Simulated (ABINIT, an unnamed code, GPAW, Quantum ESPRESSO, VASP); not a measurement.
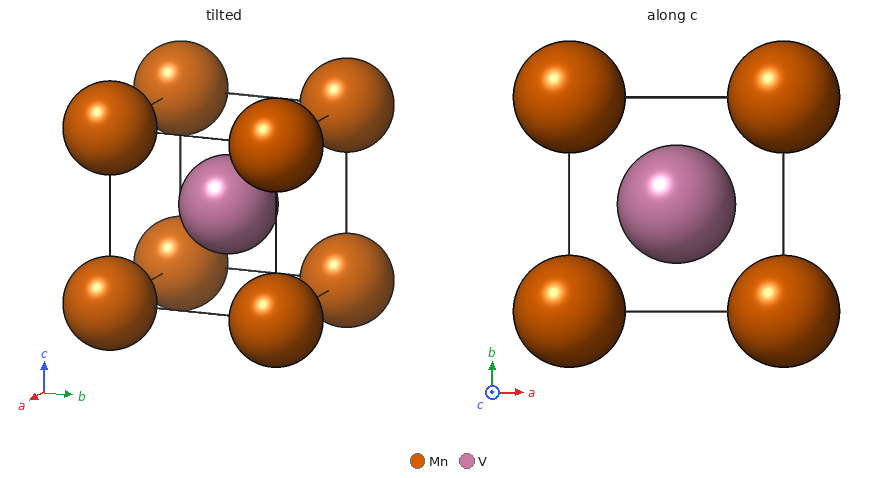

MnV, caesium chloride (CsCl, B2) type, space group Pm-3m (No. 221), a = 2.900 Å, b = 2.900 Å, c = 2.900 Å, α = 90.00°, β = 90.00°, γ = 90.00° (12.19 Å³/atom). We look at a spheres-only model of the crystal slightly off an axis and along the c axis. Atoms at the boundary of the conventional unit cell (the box) are drawn once for each face, edge or corner they touch. The cell is a structure as deposited in the Crystallography Open Database.

The cell was scaled uniformly, at fixed shape and fractional positions, in five programs or potential sets. Alike in all runs: functional PBE; k mesh 9 × 9 × 9 on the run's cell of 2 atoms; occupations fermi-dirac, width 0.05 eV; collinear spin, ferromagnetic start; no spin-orbit coupling.

Energies from ABINIT (JTH PAW PBE v2.0):

| volume (Å³/atom) | E − E(lowest point) (meV/atom) |
| --- | --- |
| 11.463 | 11.34 |
| 11.707 | 1.67 |
| 11.951 | 0.00 |
| 12.195 | 5.59 |
| 12.438 | 17.72 |
| 12.682 | 35.74 |
| 12.926 | 59.02 |

### Fit a third-order Birch-Murnaghan equation of state to these points.

V0 = 11.88 Å³/atom (a0 = 2.875 Å), B0 = 239 GPa and B0′ = 4.1. V0 lies 2.6 % below the volume of the cell as given.

The same fit in all programs:

| program | V0 (Å³/atom) | a0 (Å) | B0 (GPa) | B0′ |
| --- | --- | --- | --- | --- |
| ABINIT (JTH PAW PBE v2.0) | 11.88 | 2.875 | 239 | 4.1 |
| VASP (PBE potentials, release 64 Mn_pv, V_sv) | 11.84 | 2.872 | 241 | 4.3 |
| GPAW (PAW data 1.2.1) | 11.92 | 2.878 | 241 | 4.2 |
| Quantum ESPRESSO (SSSP 1.3 efficiency) | 11.83 | 2.871 | 241 | 4.3 |
| unnamed-code LAPW (all-electron) | ? | ? | ? | ? |

### What does unnamed-code LAPW (all-electron) give?

V0 = 11.83 Å³/atom, a0 = 2.871 Å, B0 = 241 GPa and B0′ = 4.2. The other rows span 11.83 to 11.92 Å³/atom and 239 to 241 GPa.

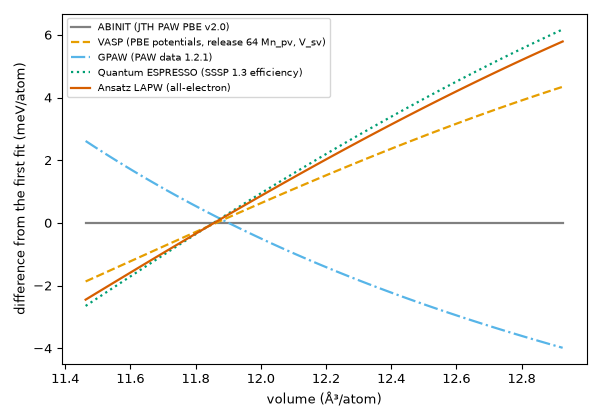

Each fitted curve, counted from its own minimum, less that of ABINIT (JTH PAW PBE v2.0). With one functional throughout, the spread comes from potentials, basis sets and numerical settings; B0′ is uncertain by a few tenths over so narrow a range. Each run keeps the magnetic state that it reached from a ferromagnetic start.

How long it took:

|  | ABINIT | VASP | GPAW | Quantum ESPRESSO | unnamed code |
| --- | --- | --- | --- | --- | --- |
| wall time | - | - | - | - | 79 s |
| run on | 1 thread | 1 core | 1 thread | 1 thread | 2 threads |
| processor | Intel Xeon 6975P-C (Granite Rapids) | Intel Xeon Platinum 8488C (Sapphire Rapids) | AMD EPYC 7R43 (Zen 3) | Arm Neoverse V1 | Intel Xeon Platinum 8488C (Sapphire Rapids) |
| launch command | `abinit run.abi > log 2>&1` | `mpirun -np 1 vasp_std > vasp.out` | `OMP_NUM_THREADS=1 python run.py` | `OMP_NUM_THREADS=1 pw.x -in pw.in > pw.out` | not recorded |

Each time is that of a single run on a host shared with other jobs, which can slow it. Each covers the whole scan over volumes. The unnamed code was a development build. The version of Quantum ESPRESSO was 7.5.
